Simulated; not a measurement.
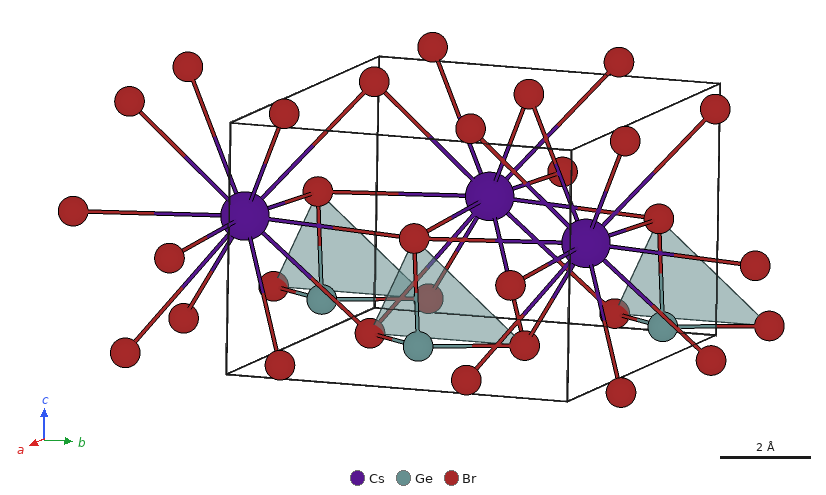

A polyhedral picture of a crystal structure, seen slightly off an axis. The conventional unit cell is drawn as a box. Some neighbours outside the box are added.

Cell constants: a = 8.560 Å, b = 8.313 Å, c = 5.711 Å, α = 90.00°, β = 92.46°, γ = 90.00°.

The composition is CsGeBr$_{3}$.

Question: Which Bravais lattice does it have?

Answer: Base-centred monoclinic.

Question: Identify the space group.

Answer: Cm (No. 8), with Cs on 2a, Ge on 2a, Br on 2a and Br on 4b.

Question: What does the coordination shell of Ge look like?

Answer: Three Br in a trigonal pyramidal arrangement at about 2.5 Å.

Question: What extended units do the bonds make?

Answer: With all bonds counted the structure is a three-dimensional framework. Leaving out the bonds to Cs, what remains is separate GeBr3 groups.

The model was built from a structure listed in the Materials Project. The cell was then strained or its atoms displaced on purpose. The program was used for an electronic-structure calculation on it.

Timing: the PBE single point behind this (5 atoms in its input) took 1.6 s of wall time on 4 threads of AMD EPYC 9R45 (Zen 5), with a peak memory of 0.56 GiB. The host was shared with other jobs. The program was a development build.
